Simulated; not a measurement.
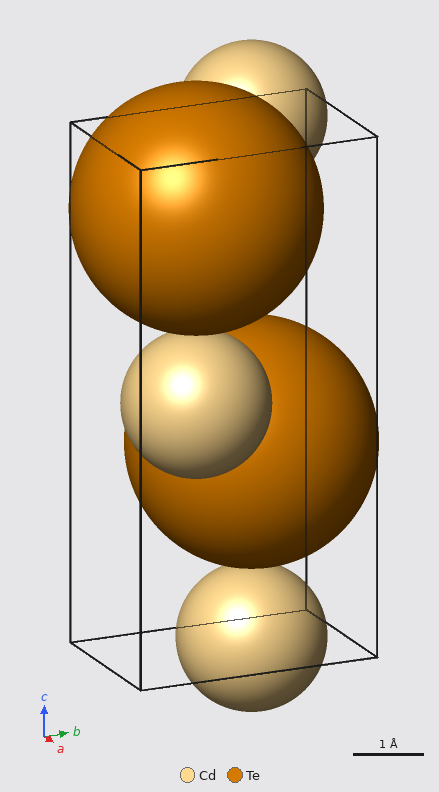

This space-filling model is shown slightly off an axis. The frame is the conventional unit cell; atoms at its boundary are shown with their periodic copies.

It has the composition CdTe. It belongs to space group P6_3mc (No. 186) and has a primitive hexagonal lattice. In terms of structure types, this is wurtzite. Cell content: 2 Cd, 2 Te, that is 2 formula units. Cd is linked to four Te in a tetrahedral arrangement at about 2.8 Å. About every Te there are four Cd in a tetrahedral arrangement at about 2.8 Å.

Provenance: a structure listed in the Materials Project. Earlier steps of the study may have refined or changed the cell and positions. The program was used for an electronic-structure calculation on it.

The r2SCAN+rVV10 single point behind this (4 atoms in its input) took 25 s of wall time on 2 threads of AMD EPYC 7R13 (Zen 3), with a peak memory of 1.1 GiB. The host was shared with other jobs. The program was a development build.
